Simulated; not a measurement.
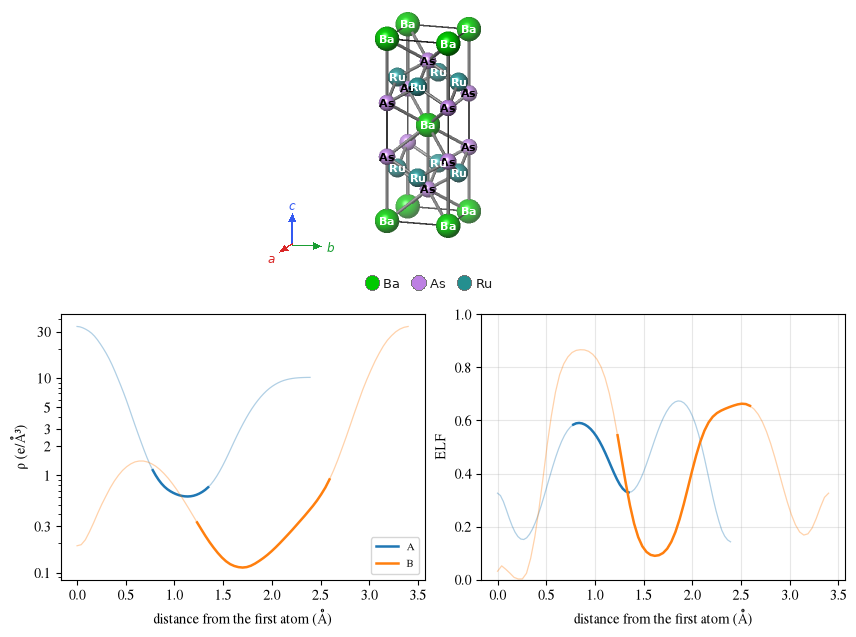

Figure 1: BaAs₂Ru₂. Valence pseudo-density and ELF along straight lines between neighbouring atoms. Thin, pale parts lie inside the atomic spheres. The structure is drawn too.

Space group I4/mmm; a cell that goes back to a database of computed crystals (as listed there, or changed since), not necessarily the ambient phase; computed without spin polarisation.

The calculation used an electronic-structure code, DFT LDA, scalar-relativistic, plane waves, PAW.

In a PAW calculation such maps are meaningful between the atoms, not at the nuclei.

```yaml
crystal:
  lattice:
    - [4.11372, 0.00000, 0.00000]
    - [0.00000, 4.11372, 0.00000]
    - [0.00000, 0.00000, 11.92962]
  atoms:
    - { symbol: Ba, position: [0.00000, 0.00000, 0.00000] }
    - { symbol: Ba, position: [0.50000, 0.50000, 0.50000] }
    - { symbol: As, position: [0.00000, 0.00000, 0.64753] }
    - { symbol: As, position: [0.50000, 0.50000, 0.14753] }
    - { symbol: As, position: [0.00000, 0.00000, 0.35247] }
    - { symbol: As, position: [0.50000, 0.50000, 0.85247] }
    - { symbol: Ru, position: [0.00000, 0.50000, 0.25000] }
    - { symbol: Ru, position: [0.50000, 0.00000, 0.75000] }
    - { symbol: Ru, position: [0.50000, 0.00000, 0.25000] }
    - { symbol: Ru, position: [0.00000, 0.50000, 0.75000] }
```

Q: Which curve belongs to which contact (As–Ru and Ba–As)? The first atom named is at distance zero.

A: Curve A: As–Ru (2.39 Å): ρ is about 0.62 e/Å³ halfway; the ELF is about 0.40 at the midpoint. Curve B: Ba–As (3.40 Å): the density is about 0.11 e/Å³ at the midpoint; the ELF is about 0.10 at the midpoint; no shared electron pair shows on this line.

Run time: a run of the LDA cell relaxation behind this (5 atoms in its input) needed 77 s (wall time) on 2 threads of Intel Xeon 6975P-C (Granite Rapids), with a peak memory of 0.91 GiB. Command: `dft run input.yaml --threads 2 --pin off --max-ram 5120MiB --backend cpu --events-out ev --progress --plain --runs-dir out`. The host was shared with other jobs. The program was a development build.
